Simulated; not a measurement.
# KCl (slab): what the fields show

The calculation's input:

```
crystal:
  lattice:
    - [9.0220712572, 0.0, 0.0]
    - [0.0, 9.0220712572, 0.0]
    - [0.0, 0.0, 22.3795677663]
  atoms:
    - { symbol: K, position: [0.25, 0.25, 0.3574689236] }
    - { symbol: K, position: [0.25, 0.75, 0.3574689236] }
    - { symbol: K, position: [0.75, 0.25, 0.3574689236] }
    - { symbol: K, position: [0.75, 0.75, 0.3574689236] }
    - { symbol: Cl, position: [0.5, 0.5, 0.3574689236] }
    - { symbol: Cl, position: [0.5, 0.0, 0.3574689236] }
    - { symbol: Cl, position: [0.0, 0.5, 0.3574689236] }
    - { symbol: Cl, position: [0.0, 0.0, 0.3574689236] }
    - { symbol: K, position: [0.5, 0.5, 0.5] }
    - { symbol: K, position: [0.5, 0.0, 0.5] }
    - { symbol: K, position: [0.0, 0.5, 0.5] }
    - { symbol: K, position: [0.0, 0.0, 0.5] }
    - { symbol: Cl, position: [0.75, 0.75, 0.5] }
    - { symbol: Cl, position: [0.75, 0.25, 0.5] }
    - { symbol: Cl, position: [0.25, 0.75, 0.5] }
    - { symbol: Cl, position: [0.25, 0.25, 0.5] }
    - { symbol: K, position: [0.75, 0.75, 0.6425310764] }
    - { symbol: K, position: [0.75, 0.25, 0.6425310764] }
    - { symbol: K, position: [0.25, 0.75, 0.6425310764] }
    - { symbol: K, position: [0.25, 0.25, 0.6425310764] }
    - { symbol: Cl, position: [0.0, 0.0, 0.6425310764] }
    - { symbol: Cl, position: [0.0, 0.5, 0.6425310764] }
    - { symbol: Cl, position: [0.5, 0.0, 0.6425310764] }
    - { symbol: Cl, position: [0.5, 0.5, 0.6425310764] }
basis:
  ecutwfc: 420
kpoints:
  mp_grid: { grid: [2, 2, 1] }
hamiltonian:
  xc: pbe
scf:
  occupations: { method: gaussian, width: 0.05 }
output:
  forces: true
  eigenvalues: true
  write_density: true
  write_potential: true
  elf: true
  volumetric_format: npy
relax:
  adjacent_minimum: "off"
  f_tol: 0.03
  max_steps: 70
  constraints: [{ sites: [0, 1, 2, 3, 4, 5, 6, 7] }]
efield:
  axis: 3
  dipole_correction: true
  ramp_width: 0.04
```

Command:

```sh
dft run input.yaml --threads 4 --pin off --max-ram 12288MiB --backend cpu --events-out ev --progress --plain --runs-dir out
```

The fields are those of the relaxed geometry.

Theory: DFT PBE, scalar-relativistic, plane waves, PAW.

In a PAW calculation such maps are meaningful between the atoms, not at the nuclei.

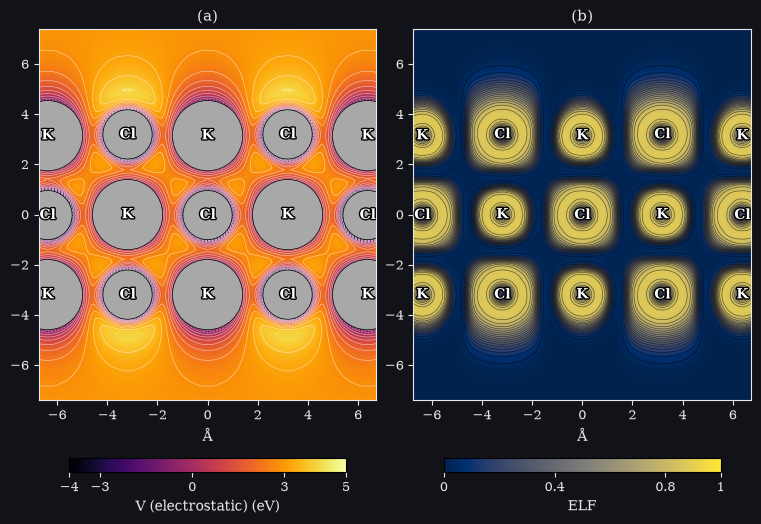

Figure 1. (a) electrostatic potential energy of an electron; (b) ELF on the (11̄0) plane of the calculation cell, a cut from vacuum to vacuum. Grey discs cover the atomic cores in the potential map.

Interpret the plot.

- Atoms in the plane: K and Cl.
- K–Cl (3.16 Å): the ELF is about 0.10 at the midpoint; a largely ionic contact.
- The features right at K lie inside the PAW spheres, where the map follows smoothed inner orbitals and isn't to be read closely.

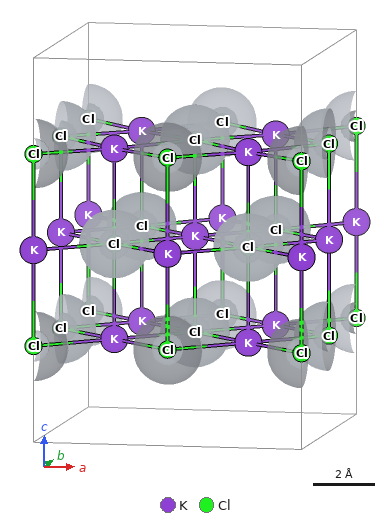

Figure 2. Isosurface of the ELF at 0.8 (grey), seen slightly off an axis. Core shells and regions of very low density are left out. Sticks mark near contacts.

Identify the bonds, lone pairs and shells in this picture.

At this value the surface marks out twelve regions wrapped around Cl (the valence shell of each), counted in one cell of 24 atoms. Counts are for one cell; the picture repeats the cell along the surface.

Metal or insulator at this level of theory?

It is gapped, with a Kohn–Sham gap of 4.9 eV on the k-point mesh, an upper bound to the gap of this method.

Run time: the PBE relaxation behind this (24 atoms in its input) needed 9 s on 4 threads of AMD EPYC 9R45 (Zen 5), with a peak memory of 3.2 GiB. The host was shared with other jobs. The program was a development build.
